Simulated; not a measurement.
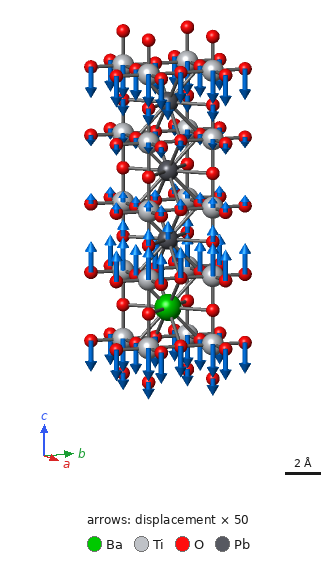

A relaxation of a crystal of BaTi$_{4}$Pb$_{3}$O$_{12}$ (set up in P4/mmm). The starting structure is drawn; blue arrows show the displacements, 50 times their true length.

A ball-and-stick model of the cell of the calculation, seen slightly off an axis.

Case: superlattice of 1 and 3 planes along [0 0 1].

The calculation used DFT PBE, scalar-relativistic, plane waves, PAW. Set-up: plane-wave cutoff 420 eV; k-point mesh 8 × 8 × 2; occupations gaussian; smearing width 0.02 eV; no spin polarisation; cell and atoms relaxed; force threshold 0.01 eV/Å; at most 45 steps.

Q: What happened in the run?

A: The largest moves relative to the cell, 0.039 Å, are those of Ti atoms. Largest moves by element: Ti 0.039 Å, O 0.036 Å, Pb 0.021 Å. Ba stays in place. The drawn cell changes at constant volume: a = b 3.980 → 3.981 Å (0.0 %), c 15.919 → 15.908 Å (−0.1 %). Among the contacts that change: O–Ti 1.990 → 2.027 Å, Ba–O 2.814 → 2.840 Å, Ba–Ti 3.447 → 3.469 Å, O–Ti 1.990 → 1.970 Å. The space group stays P4/mmm (No. 123). The energy falls by 21.0 meV per cell of the calculation in 5 accepted moves (6 points after the start). The largest force component goes from 0.42 to 0.00041 eV/Å. Pressure: 0.01 GPa at the start and 0.00 GPa at the end. The SCF was repeated once at an unchanged geometry on a basis and grid sized afresh for the cell, which shifted the energy by 0.2 meV per cell of the calculation at most. The run took 4.5 min on 2 threads of Arm Neoverse V1, with other jobs on the host, peak memory 1 GiB.
